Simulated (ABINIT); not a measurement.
# PtSe2 (Sudovikovite) (P-1) in ABINIT: single point with LDA-PZ

Aim: the single point of PtSe2 (Sudovikovite) with LDA-PZ.

Everything below comes from runs of ABINIT 10.8.3 (patched build). Logs are shortened: lines on timing, memory, paths and dates and some standing lists are left out, and cuts for length are marked. The log counts tension as positive stress, the text compression.

**1. The cell of the first run**

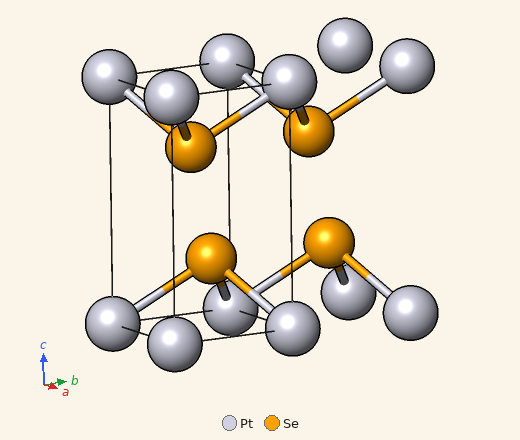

The structure, seen slightly off an axis (platinum light grey, selenium orange).

**2. Single point, LDA-PZ (cell strained at random)**

Input file run.abi:

```
# Pseudopotentials
pp_dirpath "./"
pseudos "Pt.LDA_PW-JTH.xml, Se.LDA_PW-JTH.xml"

# Structure
acell 3*1.0 Angstrom
rprim
     3.7444340000     0.0686800000    -0.0772590000
    -1.8127390000     3.1687810000     0.0334440000
    -0.1050170000    -0.0081400000     5.0727880000
ntypat 2
znucl 78 34
natom 3
typat 1 2 2
xred
     0.0000000000     0.0000000000     0.0000000000
     0.6666666667     0.3333333333     0.7500000000
     0.3333333333     0.6666666667     0.2500000000
chkprim 0
chksymtnons 0
tolsym 1.0e-6

# Plane-wave basis
ecut 326.536635 eV
pawecutdg 24.0

# k points
kptopt 1
ngkpt 6 6 4
nshiftk 1
shiftk 0.0 0.0 0.0

# Exchange and correlation
ixc 2

# Bands and occupations
nband 15
occopt 3
tsmear 0.00183747

# SCF cycle
nstep 100
tolvrs 1.0e-9

# Output
iomode 3
prtwf 0
prteig 0
prtebands 0
prtvol 2
prtden 1
prtvha 1
prtvclmb 1
prtpot 1
```

Potentials or basis: JTH PAW LDA v2.0.

On the command line:

```
$ abinit run.abi > log 2>&1
```

run.abo:

```text
.Version 10.8.3 of ABINIT
 Symmetries : space group P-1 (#  2); Bravais aP (primitive triclinic)
================================================================================
 Values of the parameters that define the memory need of the present run
     intxc =       0    ionmov =       0      iscf =      17    lmnmax =      18
     lnmax =       6     mgfft =      30  mpssoang =       3    mqgrid =    3001
     natom =       3  nloc_mem =       2    nspden =       1   nspinor =       1
    nsppol =       1      nsym =       2    n1xccc =       1    ntypat =       2
    occopt =       3   xclevel =       1
       mpw =         832          nfft =       17280          nkpt =          76
 PAW method is used; the additional fine FFT grid is defined by:
   mgfftf=        45    nfftf =     46080
================================================================================
================================================================================

--------------------------------------------------------------------------------
------------- Echo of variables that govern the present computation ------------
--------------------------------------------------------------------------------
 -outvars: echo values of preprocessed input variables --------
            acell      1.8897261259E+00  1.8897261259E+00  1.8897261259E+00 Bohr
              amu      1.95080000E+02  7.89600000E+01
          chkprim           0
      chksymtnons           0
             ecut      1.20000000E+01 Hartree
              ixc           2
         kptrlatt        6    0    0      0    6    0      0    0    4
          kptrlen      3.83529853E+01
            natom           3
            nband          15
            ngfft          24      24      30
          ngfftdg          32      32      45
             nkpt          76
            nstep         100
             nsym           2
           ntypat           2
           occopt           3
        pawecutdg      2.40000000E+01 Hartree
        prtebands           0
           prteig           0
           prtpot           1
         prtvclmb           1
           prtvha           1
           prtvol           2
            prtwf           0
            rprim      3.7444340000E+00  6.8680000000E-02 -7.7259000000E-02
                      -1.8127390000E+00  3.1687810000E+00  3.3444000000E-02
                      -1.0501700000E-01 -8.1400000000E-03  5.0727880000E+00
          spgroup           2
           tolsym      1.00000000E-06
           tolvrs      1.00000000E-09
           tsmear      1.83747000E-03 Hartree
            typat      1  2  2
           useylm           1
           xangst      0.0000000000E+00  0.0000000000E+00  0.0000000000E+00
                       1.8132802502E+00  1.0959419999E+00  3.7642330000E+00
                       1.3397749815E-02  2.1333790001E+00  1.2647400000E+00
            xcart      0.0000000000E+00  0.0000000000E+00  0.0000000000E+00
                       3.4266030624E+00  2.0710302297E+00  7.1133694441E+00
                       2.5318077853E-02  4.0315020330E+00  2.3900122205E+00
             xred      0.0000000000E+00  0.0000000000E+00  0.0000000000E+00
                       6.6666666670E-01  3.3333333330E-01  7.5000000000E-01
                       3.3333333330E-01  6.6666666670E-01  2.5000000000E-01
            znucl       78.00000   34.00000

================================================================================

 chkinp: Checking input parameters for consistency.

================================================================================
== DATASET  1 ==================================================================

--- !DatasetInfo
iteration_state: {dtset: 1, }
dimensions: {natom: 3, nkpt: 76, mband: 15, nsppol: 1, nspinor: 1, nspden: 1, mpw: 832, }
cutoff_energies: {ecut:  12.0, pawecutdg:  24.0, }
electrons: {nelect:   2.20000000E+01, charge:   0.00000000E+00, occopt:   3.00000000E+00, tsmear:   1.83747000E-03, }
meta: {optdriver: 0, ionmov: 0, optcell: 0, iscf: 17, paral_kgb: 0, }
...

 Exchange-correlation functional for the present dataset will be:
  LDA: Perdew-Zunger-Ceperley-Alder - ixc=2
  J.P.Perdew and A.Zunger, PRB 23, 5048 (1981)

 Real(R)+Recip(G) space primitive vectors, cartesian coordinates (Bohr,Bohr^-1):
 R(1)=  7.0759548  0.1297864 -0.1459984  G(1)=  0.1399186  0.0800102  0.0030250
 R(2)= -3.4255802  5.9881282  0.0632000  G(2)= -0.0030271  0.1652633  0.0002025
 R(3)= -0.1984534 -0.0153824  9.5861800  G(3)=  0.0021509  0.0001290  0.1043616
 Unit cell volume ucvol=  4.1026899E+02 bohr^3
[... 344 lines left out ...]
    1       0.000000000000      0.000000000000      0.000000000000
    2       0.083360207995     -0.036738975719      0.065302093550
    3      -0.083360207995      0.036738975719     -0.065302093550

 cartesian coordinates (angstrom) at end:
    1      0.00000000000000     0.00000000000000     0.00000000000000
    2      1.81328025018524     1.09594199989666     3.76423299999631
    3      0.01339774981476     2.13337900010334     1.26474000000369

 cartesian forces (hartree/bohr) at end:
    1     -0.00000000000000    -0.00000000000000    -0.00000000000000
    2     -0.01191531174359    -0.00060648408636    -0.00705975230614
    3      0.01191531174359     0.00060648408636     0.00705975230614
 frms,max,avg= 6.5350777E-03 1.1915312E-02   0.000E+00  0.000E+00  0.000E+00 h/b

 cartesian forces (eV/Angstrom) at end:
    1     -0.00000000000000    -0.00000000000000    -0.00000000000000
    2     -0.61270996489567    -0.03118666563333    -0.36302705969864
    3      0.61270996489567     0.03118666563333     0.36302705969864
 frms,max,avg= 3.3604720E-01 6.1270996E-01   0.000E+00  0.000E+00  0.000E+00 e/A
 length scales=  1.889726125908  1.889726125908  1.889726125908 bohr
              =  1.000000000000  1.000000000000  1.000000000000 angstroms
 Fermi (or HOMO) energy (hartree) =   0.13168   Average Vxc (hartree)=  -0.40149
 Eigenvalues (hartree) for nkpt=  76  k points:
 kpt#   1, nband= 15, wtk=  0.00694, kpt=  0.0000  0.0000  0.0000 (reduced coord)
  -0.44715   -0.34385   -0.13367   -0.10758   -0.10373   -0.01547   -0.01203    0.03837
   0.09256    0.09559    0.14729    0.18146    0.19075    0.26274    0.28232
      occupation numbers for kpt#   1
   2.00000    2.00000    2.00000    2.00000    2.00000    2.00000    2.00000    2.00000
   2.00000    2.00000    0.00041    0.00000    0.00000    0.00000    0.00000
 kpt#   2, nband= 15, wtk=  0.01389, kpt=  0.1667  0.0000  0.0000 (reduced coord)
  -0.43673   -0.34828   -0.12214   -0.10173   -0.09664   -0.03284   -0.01627    0.01586
   0.07158    0.08210    0.11729    0.17179    0.19853    0.31070    0.33262
      occupation numbers for kpt#   2
   2.00000    2.00000    2.00000    2.00000    2.00000    2.00000    2.00000    2.00000
   2.00000    2.00000    1.99920    0.00000    0.00000    0.00000    0.00000
 kpt#   3, nband= 15, wtk=  0.01389, kpt=  0.3333  0.0000  0.0000 (reduced coord)
  -0.40988   -0.36014   -0.11137   -0.09095   -0.07844   -0.06384   -0.01501   -0.00051
   0.04498    0.04700    0.05797    0.16003    0.21757    0.31006    0.36932
      occupation numbers for kpt#   3
   2.00000    2.00000    2.00000    2.00000    2.00000    2.00000    2.00000    2.00000
[... 424 lines left out ...]
      occupation numbers for kpt#  74
   2.00000    2.00000    2.00000    2.00000    2.00000    2.00000    2.00000    2.00000
   2.00000    2.00000    2.00000    0.00000    0.00000    0.00000    0.00000
 kpt#  75, nband= 15, wtk=  0.01389, kpt=  0.3333  0.5000  0.5000 (reduced coord)
  -0.37676   -0.37305   -0.13509   -0.10345   -0.07084   -0.04256   -0.03094    0.00517
   0.01018    0.03565    0.06330    0.17759    0.20039    0.31612    0.34228
      occupation numbers for kpt#  75
   2.00000    2.00000    2.00000    2.00000    2.00000    2.00000    2.00000    2.00000
   2.00000    2.00000    2.00000    0.00000    0.00000    0.00000    0.00000
 kpt#  76, nband= 15, wtk=  0.00694, kpt=  0.5000  0.5000  0.5000 (reduced coord)
  -0.37934   -0.36917   -0.15078   -0.08475   -0.08298   -0.05005    0.00121    0.00437
   0.01707    0.02291    0.07480    0.16313    0.19079    0.30102    0.30263
      occupation numbers for kpt#  76
   2.00000    2.00000    2.00000    2.00000    2.00000    2.00000    2.00000    2.00000
   2.00000    2.00000    2.00000    0.00000    0.00000    0.00000    0.00000
 Total charge density [el/Bohr^3]
)     Maximum=    4.4921E-01  at reduced coord.    0.0000    0.0000    0.0000
)Next maximum=    4.3747E-01  at reduced coord.    0.0000    0.0000    0.9778
)     Minimum=   -7.8375E-03  at reduced coord.    0.3125    0.6563    0.2444
)Next minimum=   -7.8375E-03  at reduced coord.    0.6875    0.3438    0.7556
   Integrated=    2.2000E+01

--- !EnergyTerms
iteration_state     : {dtset: 1, }
comment             : Components of total free energy in Hartree
kinetic             :  1.48177916895336E+01
hartree             :  8.17966038133371E+00
xc                  : -1.55445779022503E+01
Ewald energy        : -4.30393953804936E+01
psp_core            :  4.94147450870152E+00
local_psp           : -2.52333248098068E+01
PAW spherical_terms :  9.30327638943504E+00
internal            : -4.65750951235469E+01
'-kT*entropy'       : -2.11015151895566E-04
total_energy        : -4.65753061386988E+01
total_energy_eV     : -1.26737864486494E+03
...

--- !EnergyTermsDC
iteration_state     : {dtset: 1, }
comment             : '"Double-counting" decomposition of free energy'
band_energy         : -1.91770760673298E+00
Ewald energy        : -4.30393953804936E+01
psp_core            :  4.94147450870152E+00
xc_dc               : -1.30357793483012E+01
PAW spherical_terms :  6.47629595551092E+00
internal            : -4.65751118713154E+01
'-kT*entropy'       : -2.11015151895566E-04
total_energy_dc     : -4.65753228864673E+01
total_energy_dc_eV  : -1.26737910059494E+03
...

--- !EnergyTermsWithPAWCore
iteration_state     : {dtset: 1, }
comment             : 'Components of total free energy, including PAW core contributions'
Total energy        : -2.32574419238055E+04
Total energy DC     : -2.32574419405532E+04
Total energy (eV)   : -6.32867235282141E+05
Total energy DC (eV): -6.32867235737871E+05
...

 Cartesian components of stress tensor (hartree/bohr^3)
  sigma(1 1)= -5.61680969E-06  sigma(3 2)= -1.22607641E-05
  sigma(2 2)= -4.55970228E-05  sigma(3 1)= -1.80152285E-04
  sigma(3 3)=  3.82378381E-05  sigma(2 1)=  1.55487352E-04

-Cartesian components of stress tensor (GPa)         [Pressure=  1.2726E-01 GPa]
- sigma(1 1)= -1.65252246E-01  sigma(3 2)= -3.60724134E-01
- sigma(2 2)= -1.34151073E+00  sigma(3 1)= -5.30026321E+00
- sigma(3 3)=  1.12499604E+00  sigma(2 1)=  4.57459584E+00

== END DATASET(S) ==============================================================
================================================================================

 -outvars: echo values of variables after computation  --------
            acell      1.8897261259E+00  1.8897261259E+00  1.8897261259E+00 Bohr
           etotal     -4.6575322886E+01
            fcart     -0.0000000000E+00 -0.0000000000E+00 -0.0000000000E+00
                      -1.1915311744E-02 -6.0648408636E-04 -7.0597523061E-03
                       1.1915311744E-02  6.0648408636E-04  7.0597523061E-03
            rprim      3.7444340000E+00  6.8680000000E-02 -7.7259000000E-02
                      -1.8127390000E+00  3.1687810000E+00  3.3444000000E-02
                      -1.0501700000E-01 -8.1400000000E-03  5.0727880000E+00
           strten     -5.6168096887E-06 -4.5597022782E-05  3.8237838103E-05
                      -1.2260764091E-05 -1.8015228474E-04  1.5548735217E-04
           xangst      0.0000000000E+00  0.0000000000E+00  0.0000000000E+00
                       1.8132802502E+00  1.0959419999E+00  3.7642330000E+00
                       1.3397749815E-02  2.1333790001E+00  1.2647400000E+00
             xred      0.0000000000E+00  0.0000000000E+00  0.0000000000E+00
                       6.6666666670E-01  3.3333333330E-01  7.5000000000E-01
                       3.3333333330E-01  6.6666666670E-01  2.5000000000E-01
 Calculation completed.
```

Run time: 47 s. Hardware: 1 thread of Arm Neoverse V1, shared host; peak memory 0.1 GiB.

What came out:

```yaml
Free_energy: -1267.3791 eV
Largest_force: 0.713 eV/Å
Band_gap_on_the_k_mesh: none (metal or under the smearing width)
```

Forces in eV/Å, atoms in the order of the input:
```
Pt   0.000  0.000  0.000
Se  -0.613 -0.031 -0.363
Se   0.613  0.031  0.363
```

Levels at points of the mesh, in eV from the Fermi level:
```csv
k point,band 7,band 8,band 9,band 10,band 11,band 12,band 13,band 14,band 15
"(0.00, 0.00, 0.00)",-3.91,-2.54,-1.06,-0.98,0.43,1.35,1.61,3.57,4.10
"(0.50, 0.00, 0.00)",-3.68,-3.40,-3.28,-3.27,-2.93,0.48,2.61,5.05,6.05
"(0.00, 0.50, 0.00)",-3.86,-3.44,-3.39,-3.36,-2.94,0.69,2.31,4.75,5.59
"(0.50, 0.50, 0.00)",-3.83,-3.55,-3.48,-3.42,-2.96,0.82,2.20,4.63,5.58
"(0.00, 0.00, 0.50)",-3.94,-2.99,-1.69,-1.50,-1.38,2.05,2.58,4.68,6.30
"(0.50, 0.00, 0.50)",-3.44,-3.42,-3.22,-2.59,-1.14,1.19,1.40,4.52,4.82
"(0.00, 0.50, 0.50)",-3.49,-3.44,-3.14,-2.87,-1.37,0.92,1.61,4.53,4.66
"(0.50, 0.50, 0.50)",-3.55,-3.46,-3.12,-2.96,-1.55,0.86,1.61,4.61,4.65
```

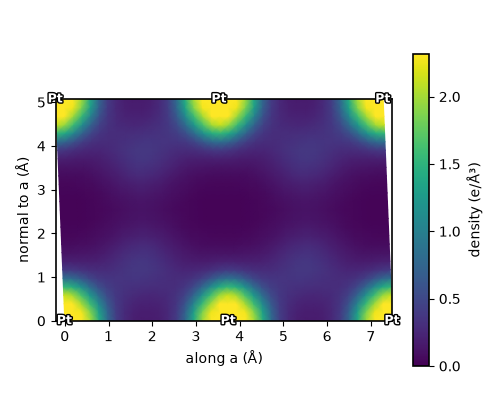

Electron density as the program wrote it (valence pseudo-density with compensation charges) in the ac plane at y = 0.000 (fractional), which holds Pt.

Caveat: the cutoff is too short for stress, so the log's stress isn't used; the atomic spheres overlap. The run has no spin-orbit coupling, so splittings on Pt are missing.
